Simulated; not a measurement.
The input:

```yaml
crystal:
  lattice:
    - [4.314, 0.0, 0.0]
    - [-2.157, 3.7360335919, 0.0]
    - [0.0, 0.0, 5.512]
  atoms:
    - { symbol: Au, position: [0.0, 0.0, 0.5] }
    - { symbol: Au, position: [0.0, 0.0, 0.0] }
    - { symbol: Sn, position: [0.6666666667, 0.3333333333, 0.75] }
    - { symbol: Sn, position: [0.3333333333, 0.6666666667, 0.25] }
hamiltonian:
  xc: pbesol
  pseudopotentials: { kind: paw }
kpoints:
  mp_grid: { grid: [7, 7, 5] }
  band_path:
    path:
      - [[0.0, 0.0, 0.0], [0.5, 0.0, 0.0], [0.3333333333, 0.3333333333, 0.0], [0.0, 0.0, 0.0], [0.0, 0.0, 0.5], [0.5, 0.0, 0.5], [0.3333333333, 0.3333333333, 0.5], [0.0, 0.0, 0.5]]
      - [[0.5, 0.0, 0.5], [0.5, 0.0, 0.0]]
      - [[0.3333333333, 0.3333333333, 0.0], [0.3333333333, 0.3333333333, 0.5]]
    npoints: 14
scf:
  occupations: { method: fermi_dirac, width: 0.05 }
  n_extra_bands: 10
output:
  forces: true
  stress: true
  eigenvalues: true
  fatbands: true
```

System: NiAs-type AuSn, space group P6_3/mmc (No. 194), 4 atoms in the cell.

Method: PBEsol, built-in PAW, no spin polarisation, no spin-orbit coupling, 7×7×5 k mesh, 420 eV cutoff, Fermi-Dirac smearing of 0.05 eV.

Predict the main features of the band structure. The path is Γ–M–K–Γ–A–L–H–A|L–M|K–H.

A metal: 4 bands cross the Fermi level along this path. Bands cross the Fermi level on Γ–M, M–K, K–Γ, Γ–A, A–L, L–H, H–A and L–M, and not on K–H. At K the nearest levels lie 0.14 eV below and 1.09 eV above the Fermi level.

Spin-orbit coupling is left out, which matters for Au and Sn. The PAW data sets were made with another functional.

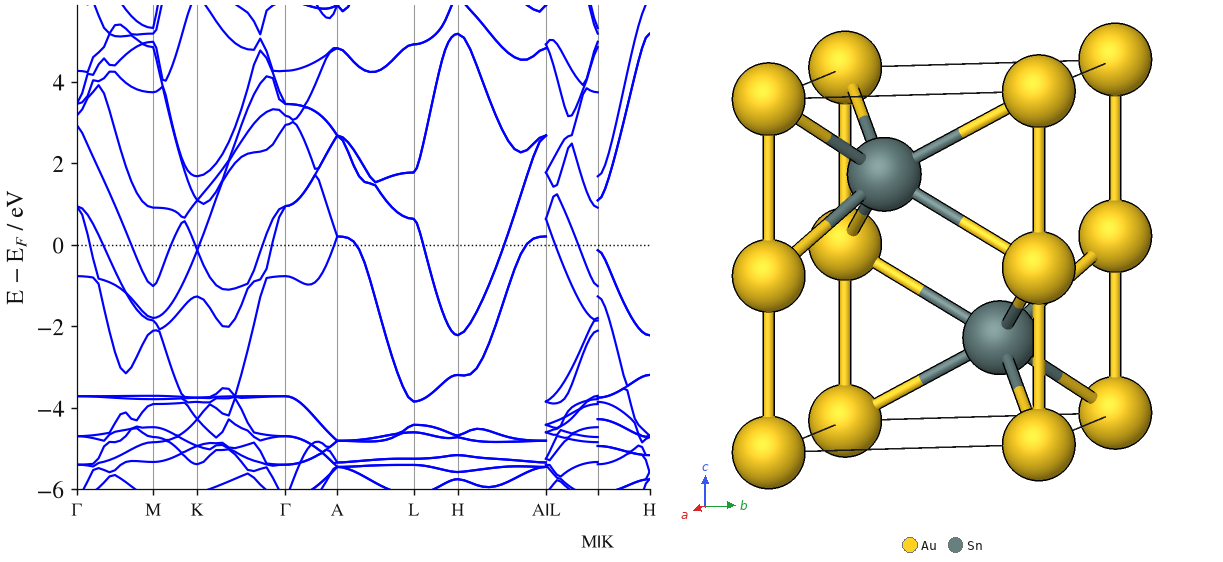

Band structure, beside the structure. Energies are counted from the Fermi level.

Time and hardware: the PBEsol band structure behind this (4 atoms in its input) took 18 s of wall time on 2 threads of Intel Xeon at 2.5 GHz (Skylake/Cascade Lake), with a peak memory of 0.52 GiB. Launch command: `dft run input.yaml --threads 2 --pin off --max-ram 5632MiB --backend cpu --events-out ev --progress --plain --runs-dir out`. The host was shared with other jobs. The program was a development build.
